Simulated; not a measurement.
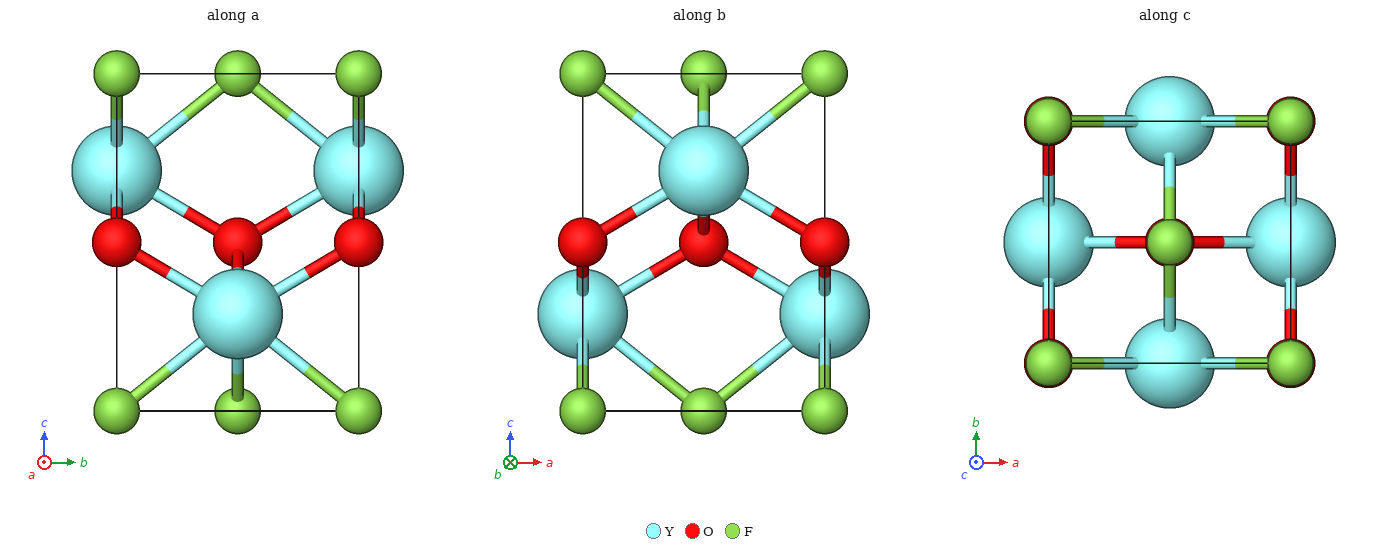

A ball-and-stick rendering, viewed along the a axis, along the b axis and along the c axis. One conventional unit cell is framed, with atoms on its boundary repeated.

Edges and angles: a = 3.81 Å, b = 3.81 Å, c = 5.31 Å, α = 90.00°, β = 90.00°, γ = 90.00°.

Sticks mark F–Y up to 3.08 Å, O–Y up to 2.79 Å (cut-off distances).

The composition is YOF.

> Which space group does it belong to?

P4/nmm (No. 129), with Y on 2c, O on 2b and F on 2a.

> How many neighbours does O have, and of what kind?

Each O has four Y in a distorted tetrahedral arrangement at about 2.2 Å.

> How do the bonded atoms link up through the crystal?

The bonds build a three-dimensional framework.

Starting structure: a structure listed in the Materials Project. Earlier steps of the study may have refined or changed the cell and positions. The program was used for an electronic-structure calculation on it.

The run behind this (6 atoms in its input, 2 SCF iterations) needed 13 s on one thread of Intel Xeon at 2.7 GHz, with a peak memory of 0.38 GiB. The host was shared with other jobs. The program was a development build.
